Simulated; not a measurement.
System: O on a slab of content GaN.

Structure:
```yaml
crystal:
  lattice:
    - [3.18260, 0.00000, 0.00000]
    - [0.00000, 5.18540, 0.00000]
    - [0.00000, 0.00000, 23.43110]
  atoms:
    - { symbol: Ga, position: [0.00000, 0.00081, 0.36277] }
    - { symbol: N, position: [0.00000, 0.62419, 0.36277] }
    - { symbol: Ga, position: [0.50000, 0.50081, 0.40198] }
    - { symbol: N, position: [0.50000, 0.12419, 0.40198] }
    - { symbol: Ga, position: [0.50000, 0.00081, 0.48040] }
    - { symbol: N, position: [0.50000, 0.62419, 0.48040] }
    - { symbol: Ga, position: [0.00000, 0.49848, 0.51719] }
    - { symbol: N, position: [0.00000, 0.12318, 0.51830] }
    - { symbol: Ga, position: [0.00000, 0.00415, 0.60119] }
    - { symbol: N, position: [0.00000, 0.62915, 0.59857] }
    - { symbol: Ga, position: [0.50000, 0.46973, 0.62469] }
    - { symbol: N, position: [0.50000, 0.12354, 0.63527] }
```

How it was computed, with an electronic-structure code: adsorption at several starting sites on a slab cut from the named crystal, one adsorbate a surface cell, the lower planes held, the adsorption energy counts from the clean slab and the free, spin-polarised adsorbate, negative where bound, plane waves with PAW datasets, Γ-centred k mesh. Level: PBEsol, collinear spin.

```
                   setting             value
           crystal formula               GaN
crystal space group number               186
            Miller index h                 1
            Miller index k                 0
            Miller index l                 0
                 top plane               GaN
              bottom plane               GaN
                    planes                 6
              surface cell            (1, 1)
     slab thickness as cut            6.43 Å
                    vacuum              17 Å
              surface area           16.5 Å²
               wave cutoff            420 eV
                    k mesh             8×5×1
               occupations          Gaussian
            smearing width           0.05 eV
                  boundary  dipole corrected
                 adsorbate                 O
```

Sites are named by a rule of distances and placed in fractions of the cell vectors a and b; the slab's top layers relax too; key: 1 = top site at (0.50, 0.12); 2 = hollow site at (0.33, 0.74).

Predict the adsorption energy of each starting site.

The adsorbate slid sideways from no. 1 (by 0.7 Å). Among these starts the lowest is no. 1, at −3.681 eV; no. 2 is 1.339 eV higher.

```
starting site  adsorption energy (eV)  height over highest slab atom (Å)  lateral move (Å)  dipole change (e Å)
        no. 1                  -3.681                              1.263              0.73               -0.147
        no. 2                  -2.342                              1.207              0.13               -0.176
```

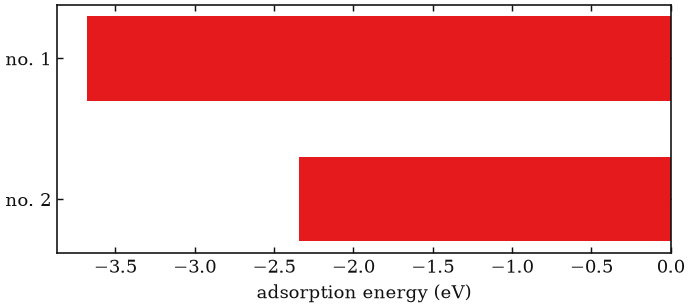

Note: a crossing between the sampled k points may be missed; odd k mesh can miss points on the zone edge; starting moments lost; xc potential rough in thin density.

Cost: 3 timed runs behind this (PBEsol relaxation; inputs of 12 to 13 atoms) took 2.9 to 16 min of wall time each, on 2 threads of Arm Neoverse V1 or Intel Xeon Platinum 8175M (Skylake/Cascade Lake). Launch command: `dft run input.yaml --threads 2 --pin off --max-ram 5120MiB --backend cpu --events-out ev --progress --plain --runs-dir out`. The hosts were shared, so the times are rough. The program was a development build.
